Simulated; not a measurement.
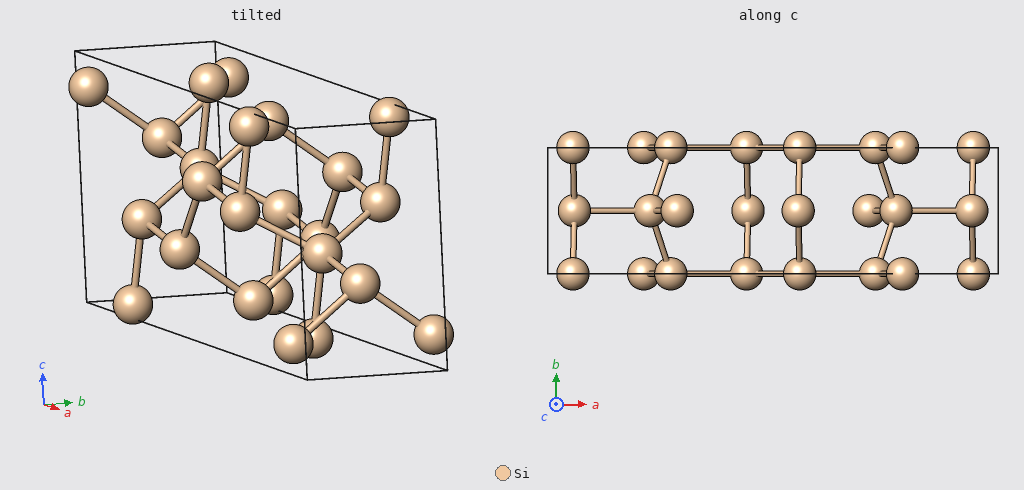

The image is a ball-and-stick drawing of a crystal, viewed slightly off an axis and along the c axis. The conventional unit cell is outlined; an atom on or near a face, edge or corner is repeated at each equivalent position.

Si, space group C2/m (No. 12), a = 13.839 Å, b = 3.851 Å, c = 6.335 Å, α = 90.00°, β = 96.78°, γ = 90.00°. Its origin is a structure listed in the Materials Project. Earlier steps of the study may have refined or changed the cell and positions. It went into a calculation with the program.

This one geometry was computed with an electronic-structure code (DFT, plane waves, PAW) at four levels of theory: PBE, HSE06, r2SCAN and PBE0. It was relaxed beforehand with r2SCAN.

Which level gives the highest pressure at this volume, and what does that say about its equilibrium volume?

Answer. Highest: PBE (1.2 GPa), which points to the largest equilibrium volume. Lowest, with the smallest volume: HSE06 (-0.2 GPa), r2SCAN (0.0 GPa) and PBE0 (-0.4 GPa). Levels within 0.5 GPa of each other can't be told apart.

How does the band gap change with the level of theory?

Answer. PBE: a gap of 0.26 eV, indirect; r2SCAN: a gap of 0.41 eV, indirect; HSE06: a gap of 0.81 eV, indirect; PBE0: a gap of 1.46 eV, indirect.

Collect the results in a table.

Answer.
| level | cutoff (eV) | k-mesh of the run's cell | gap (eV) | pressure (GPa) |
| --- | --- | --- | --- | --- |
| PBE | 420 | 8×8×4 | 0.26 | 1.2 |
| HSE06 | 420 | 4×4×2 | 0.81 | -0.2 |
| r2SCAN | 500 | 8×8×4 | 0.41 | 0.0 |
| PBE0 | 420 | 4×4×2 | 1.46 | -0.4 |

Gaps are taken on the k-mesh, the band path or extra points of each run.

Wall times with 8 atoms in the input: PBE band structure, 15 s; r2SCAN single point, 27 s; HSE06 single point, 3 min; PBE0 single point, 3.1 min. They ran on 4 threads of AMD EPYC (Zen 3). Launch command: `dft run input.yaml --threads 4 --pin off --max-ram 5529MiB --backend cpu --events-out ev --progress --plain --runs-dir out`. The times give a sense of scale, and aren't a controlled comparison. The hosts were shared, so the times are rough. The program was a development build.
